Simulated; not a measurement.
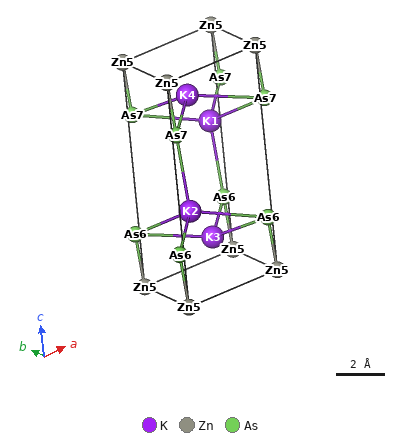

**Figure 1.** The structure of the first run (ball-and-stick view of the cell of the calculation, seen slightly off an axis; bonded neighbours outside the cell are drawn too; atoms are numbered from 1 in the order of the input).

**K4ZnAs2: a changed input and its effect**

System: K4ZnAs2 (R-3m, 7 atoms in the cell).
Method of the first run: DFT with r2SCAN, PAW plane waves, no spin polarisation.

The structure derives from an entry of the Crystallography Open Database. Text and figures count atoms from 1; the logs count them from 0 in places.

### Input, the first run
```yaml
crystal:
  lattice:
    - [5.780461, 0.0, 0.0]
    - [2.889828, 5.006722, 0.0]
    - [2.8901, 1.668907, 8.998233]
  atoms:
    - { symbol: K, position: [0.7912, 0.7912, 0.6264] }
    - { symbol: K, position: [0.2088, 0.2088, 0.3736] }
    - { symbol: K, position: [0.61521, 0.61521, 0.15437] }
    - { symbol: K, position: [0.38479, 0.38479, 0.84563] }
    - { symbol: Zn, position: [0.0, 0.0, 0.0] }
    - { symbol: As, position: [0.91465, 0.91465, 0.25605] }
    - { symbol: As, position: [0.08535, 0.08535, 0.74395] }
  symmetry: { tolerance: 0.0003 }
kpoints:
  mp_grid: { grid: [4, 4, 4], shift: [0, 0, 0] }
magnetization:
  spin_polarized: false
scf:
  occupations: { method: fermi_dirac }
hamiltonian:
  pseudopotentials: { kind: paw }
  xc: r2scan
basis:
  ecutwfc: 500
output:
  forces: true
  stress: true
  eigenvalues: true
  write_density: true
  write_potential: true
  elf: true
  volumetric_format: npy
relax:
  max_steps: 40
  cell: {}
```

Command:
```bash
dft run input.yaml --threads 1 --pin off --max-ram 2560MiB --backend cpu --events-out ev --progress --plain --runs-dir out
```

Hardware: 1 thread of Arm Neoverse V2, 24 GiB of memory available, shared host.

### Output, shortened to warnings, some set-up lines, iterations and results (the first run)
```
Warning: crystal.lattice misses the space group found at crystal.symmetry.tolerance 3.0e-4 in a digit that the deck types, which is why this is a warning: making the lattice exact moves one of its numbers by a whole unit of that number's last typed decimal, or more. The operation that it misses by the most changes a squared length by the fraction 3.21e-4 (more than the tolerance: the lattice was …
Basis set: ecut = 500 eV, 6663 PW (Γ), exchange–correlation on 180×180×288 points (64 copies of the dense FFT grid, shifted against one another)
Symmetry: 12 space group operations
k-points: 13 of 64
Initial density: superposition of atomic densities (neutral atoms: chi_scale 0, normalization atom), corrected by the library's trained network
[...]
SCF iter   1: F=—  HF=-19228.855383 eV  |F-HF|=—  |Δ(HF+E_count)|=         —  Δρ=6.33e-3  dr2=7.82e-2  dr2_τ=7.31e-3  ethr=1.77e-3  ⟨swp⟩=8.8  Hψ=2816  notcnv=0
SCF iter   2: F=—  HF=-19228.866560 eV  |F-HF|=—  |Δ(HF+E_count)|=   1.12e-2  Δρ=1.63e-3  dr2=4.57e-3  dr2_τ=3.83e-4  ethr=1.00e-4  ⟨swp⟩=2.1  Hψ=1324  notcnv=0  defer=8
SCF iter   3: F=—  HF=-19228.864232 eV  |F-HF|=—  |Δ(HF+E_count)|=   2.33e-3  Δρ=1.29e-3  dr2=2.69e-3  dr2_τ=6.13e-5  ethr=5.86e-6  ⟨swp⟩=2.0  Hψ=787  notcnv=0  defer=8
SCF iter   4: F=—  HF=-19228.864196 eV  |F-HF|=—  |Δ(HF+E_count)|=   3.62e-5  Δρ=4.19e-4  dr2=5.77e-4  dr2_τ=1.25e-5  ethr=3.45e-6  ⟨swp⟩=2.2  Hψ=817  notcnv=0  defer=8
SCF iter   5: F=—  HF=-19228.864204 eV  |F-HF|=—  |Δ(HF+E_count)|=   7.61e-6  Δρ=1.21e-4  dr2=5.17e-5  dr2_τ=1.55e-6  ethr=7.40e-7  ⟨swp⟩=3.0  Hψ=1107  notcnv=0  defer=8
[... 33 lines ...]
SCF iter   3: F=—  HF=-19228.872492 eV  |F-HF|=—  |Δ(HF+E_count)|=   8.85e-8  Δρ=4.61e-6  dr2=3.20e-8  dr2_τ=1.35e-9  ethr=1.18e-10  ⟨swp⟩=2.0  Hψ=780  notcnv=0
SCF iter   4: F=—  HF=-19228.872492 eV  |F-HF|=—  |Δ(HF+E_count)|=   2.05e-8  Δρ=5.57e-7  dr2=3.10e-10  dr2_τ=6.48e-11  ethr=4.10e-11  ⟨swp⟩=2.0  Hψ=780  notcnv=0
SCF iter   5: F=-19228.872492 eV  HF=-19228.872492 eV  |F-HF|=1.38e-10  |Δ(HF+E_count)|=  2.69e-10  Δρ=2.86e-7  dr2=6.93e-11  dr2_τ=1.75e-11  ethr=1.00e-12  ⟨swp⟩=8.5  …
SCF 5 converged in 5 iterations: F = -19228.872492 eV  dr2 = 6.93e-11
relax step   5: F+E_penalty+E_count = -19228.87249189 eV  Δ(F+E_penalty+E_count) = +3.702e-4 eV  max|allowed force component| = 5.285e-3 eV/Å  Δτ_max = 0.0000 Å  P = +0.006 …
basis re-selected at this cell: Δ(F+E_penalty+E_count) = +3.702e-4 eV, ΔP = -0.001 GPa vs the last step (what re-selecting the basis moved, of the pressure what is left beyond the Pulay correction that the steps carried, after the strain that the cell walked since its last selection, with what the …
SCF converged after 5 iterations
Free energy (F): -19228.872492 eV
Harris-Foulkes:  -19228.872492 eV  (|F-HF|=1.38e-10)
Internal energy: -19228.871586 eV  (E = F + TS)
E sigma→0 (E₀):  -19228.872039 eV
Entropy (-TS):   -0.000906 eV (-0.129 meV/atom)
Fermi energy:    4.420007 eV
--- Per-component energies (eV) ---
  E_band       = -1117.644127
  E_kinetic    = 1351.891175
  E_local      = -9818.042516  (includes V_loc(G=0)·N_el)
  E_nonlocal   = -676.398012
  E_hartree    = 4499.691090
  E_xc         = -808.048033
  E_vxc        = -967.860221  (∫ρ·V_xc dr)
  E_paw        = -8692.556226  (= ΣΔE_a)
  E_vpaw       = -63.548173  (= ΣTr[D̂ρ^β])
  E_aug_tail   = -0.000074  (compensation charges beyond the density's cutoff)
  E_vtau       = 56.931655  (kinetic-family band-sum trace: ∫τ·v_τ [+ j·A + Jᵃ·Aᵃ] dr)
  E_ewald      = -5081.526816
  E_core_change = -3.882175  (= ΣΔE_core)
  E_smearing   = -0.000906  (= −TS)
  E_closure    = -0.000000  (closes the sum)
  Σ components = -19228.872492   (vs F -19228.872492, Δ=0.00e0)
--- Forces (eV/Å), atoms counted from 1 ---
  atom   1  K     -0.00000000     0.00000000    -0.00140656
  atom   2  K      0.00000000    -0.00000000     0.00140656
  atom   3  K     -0.00000000     0.00000000    -0.00282851
  atom   4  K      0.00000000    -0.00000000     0.00282851
  atom   5  Zn    -0.00000000     0.00000000     0.00000000
  atom   6  As     0.00000000    -0.00000000     0.00528485
  atom   7  As    -0.00000000     0.00000000    -0.00528485
  max |Σ_I F_I| component: 1.58e-17 eV/Å
--- Stress (GPa, compression-positive) ---
       -0.000547      -0.000000       0.000000
       -0.000000      -0.000547      -0.000000
        0.000000      -0.000000       0.020552
  P = ⅓ Tr σ = 0.0065 GPa (0.065 kbar)
--- Relaxed structure (4 steps of the walk, 4 accepted, 1 SCFs on fresh bases) ---
  F+E_penalty+E_count = -19228.87249189 eV   max|allowed force component| = 5.285e-3 eV/Å   (the final SCF, on the basis selected at the relaxed cell)
  cell:  # Å, volume = 255.0070 Å³
[...]
```

The input of the second run differs as follows (lines with − go, lines with + come):
```diff
-  occupations: { method: fermi_dirac }
+  occupations: { method: methfessel_paxton, width: 0.05 }
+  mixing: { preconditioner: kerker }
-  ecutwfc: 500
+  ecutwfc: "800 eV"
-  write_density: true
-  write_potential: true
-  elf: true
-  volumetric_format: npy
```

Predict how the results change.

The free energy of the second run is 0.7 meV per atom lower, the joint effect of these numerical settings. The SCF takes 42 iterations over all geometry steps against 33. On the same kind of shared host the second run took about 2 times as long.

### Output, shortened to warnings, some set-up lines, iterations and results (the second run)
```
Warning: crystal.lattice misses the space group found at crystal.symmetry.tolerance 3.0e-4 in a digit that the deck types, which is why this is a warning: making the lattice exact moves one of its numbers by a whole unit of that number's last typed decimal, or more. The operation that it misses by the most changes a squared length by the fraction 3.21e-4 (more than the tolerance: the lattice was …
Basis set: ecut = 800 eV, 13391 PW (Γ), exchange–correlation on 216×216×360 points (64 copies of the dense FFT grid, shifted against one another)
Symmetry: 12 space group operations
k-points: 13 of 64
Initial density: superposition of atomic densities (neutral atoms: chi_scale 0, normalization atom), corrected by the library's trained network
[...]
SCF iter   1: F=—  HF=-19228.860130 eV  |F-HF|=—  |Δ(HF+E_count)|=         —  Δρ=6.42e-3  dr2=7.87e-2  dr2_τ=7.44e-3  ethr=1.77e-3  ⟨swp⟩=8.9  Hψ=2847  notcnv=0  defer=3
SCF iter   2: F=—  HF=-19228.873297 eV  |F-HF|=—  |Δ(HF+E_count)|=   1.32e-2  S|Δr|=    0.00e0  Δρ=1.71e-3  dr2=1.26e-2  dr2_τ=3.41e-4  ethr=1.01e-4  ⟨swp⟩=2.9  Hψ=1315  …
SCF iter   3: F=—  HF=-19228.870799 eV  |F-HF|=—  |Δ(HF+E_count)|=   2.50e-3  S|Δr|=    0.00e0  Δρ=1.54e-3  dr2=8.48e-3  dr2_τ=7.18e-5  ethr=1.62e-5  ⟨swp⟩=2.0  Hψ=795  …
SCF iter   4: F=—  HF=-19228.869297 eV  |F-HF|=—  |Δ(HF+E_count)|=   1.50e-3  S|Δr|=    0.00e0  Δρ=4.31e-4  dr2=1.78e-3  dr2_τ=1.01e-5  ethr=1.09e-5  ⟨swp⟩=2.0  Hψ=733  …
SCF iter   5: F=—  HF=-19228.869186 eV  |F-HF|=—  |Δ(HF+E_count)|=   1.11e-4  S|Δr|=    0.00e0  Δρ=3.04e-4  dr2=8.00e-4  dr2_τ=4.57e-6  ethr=2.29e-6  ⟨swp⟩=2.0  Hψ=713  …
[... 42 lines ...]
SCF iter   5: F=—  HF=-19228.877395 eV  |F-HF|=—  |Δ(HF+E_count)|=  9.46e-11  S|Δr|=    0.00e0  Δρ=2.35e-7  dr2=2.89e-10  dr2_τ=1.13e-11  ethr=1.00e-12  ⟨swp⟩=2.0  Hψ=697  …
SCF iter   6: F=—  HF=-19228.877395 eV  |F-HF|=—  |Δ(HF+E_count)|=  4.37e-11  S|Δr|=    0.00e0  Δρ=1.12e-7  dr2=8.06e-11  dr2_τ=3.18e-12  ethr=1.00e-12  ⟨swp⟩=2.0  Hψ=691  …
SCF iter   7: F=-19228.877395 eV  HF=-19228.877395 eV  |F-HF|=2.91e-11  |Δ(HF+E_count)|=  2.18e-11  S|Δr|=    0.00e0  Δρ=5.37e-8  dr2=3.82e-11  dr2_τ=5.75e-13  ethr=1.00e-12  …
SCF 5 converged in 7 iterations: F = -19228.877395 eV  dr2 = 3.82e-11
relax step   5: F+E_penalty+E_count = -19228.87739487 eV  Δ(F+E_penalty+E_count) = +9.948e-5 eV  max|allowed force component| = 5.405e-3 eV/Å  Δτ_max = 0.0000 Å  P = +0.007 …
basis re-selected at this cell: Δ(F+E_penalty+E_count) = +9.948e-5 eV, ΔP = -0.000 GPa vs the last step (what re-selecting the basis moved, of the pressure what is left beyond the Pulay correction that the steps carried, after the strain that the cell walked since its last selection, with what the …
SCF converged after 7 iterations
Stability not checked: this state was not tested for a lower state beside it, because cold or Methfessel-Paxton smearing, or corrected tetrahedra, fill the levels in a way that the test cannot read (fill_not_monotonic; see scf.lower_state_search)
Free energy (F): -19228.877395 eV
Harris-Foulkes:  -19228.877395 eV  (|F-HF|=2.91e-11)
Internal energy: -19228.877395 eV  (E = F + TS)
E sigma→0 (E₀):  -19228.877395 eV
Fermi energy:    4.247244 eV
Step filling:    the computed levels leave a gap of 1.1307 eV = 22.6 smearing widths at the electron count; against every level under it full and every level over it empty, smearing changes F+E_penalty+E_count by +2.24e-56 meV and its σ→0 estimate by -1.42e-54 meV
--- Per-component energies (eV) ---
  E_band       = -1117.585005
  E_kinetic    = 1351.876318
  E_local      = -9817.786234  (includes V_loc(G=0)·N_el)
  E_nonlocal   = -676.249795
  E_hartree    = 4499.643060
  E_xc         = -808.057203
  E_vxc        = -967.872794  (∫ρ·V_xc dr)
  E_paw        = -8692.669951  (= ΣΔE_a)
  E_vpaw       = -63.779101  (= ΣTr[D̂ρ^β])
  E_aug_tail   = 0.000012  (compensation charges beyond the density's cutoff)
  E_vtau       = 56.940574  (kinetic-family band-sum trace: ∫τ·v_τ [+ j·A + Jᵃ·Aᵃ] dr)
  E_ewald      = -5081.751427
  E_core_change = -3.882175  (= ΣΔE_core)
  E_smearing   = 0.000000  (= −TS)
  E_closure    = -0.000000  (closes the sum)
  Σ components = -19228.877395   (vs F -19228.877395, Δ=0.00e0)
--- Forces (eV/Å), atoms counted from 1 ---
  atom   1  K     -0.00000000     0.00000000    -0.00131290
  atom   2  K      0.00000000    -0.00000000     0.00131290
  atom   3  K     -0.00000000     0.00000000    -0.00279870
  atom   4  K      0.00000000    -0.00000000     0.00279870
  atom   5  Zn    -0.00000000    -0.00000000     0.00000000
  atom   6  As     0.00000000    -0.00000000     0.00540458
  atom   7  As    -0.00000000     0.00000000    -0.00540458
  max |Σ_I F_I| component: 1.47e-17 eV/Å
--- Stress (GPa, compression-positive) ---
[...]
```

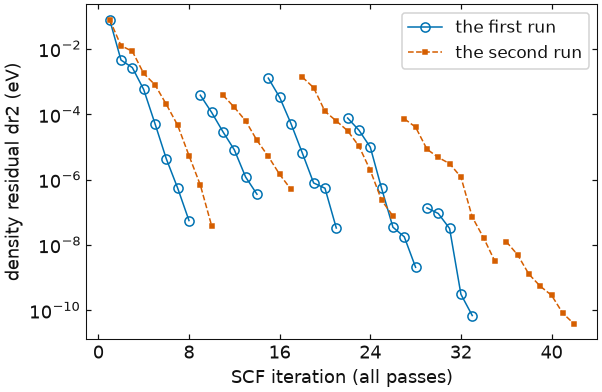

**Figure 2.** Convergence of the two runs: density residual dr2 against the SCF iteration. A break in a curve parts two SCF passes. The first run takes 33 iterations in all, and the second run takes 42.

### The two runs side by side

```csv
quantity,the first run,the second run
outcome,converged,converged
free energy per atom (eV),−2746.9818,−2746.9825
pressure (GPa),0.01,0.01
largest force (eV/Å),0.005,0.005
SCF iterations,33,42
irreducible k-points,13,13
gap on the mesh (eV),–,1.13
wall time (shared host),2.3 min,4.6 min
```

For both runs: Warnings: the structure was made exactly symmetric.
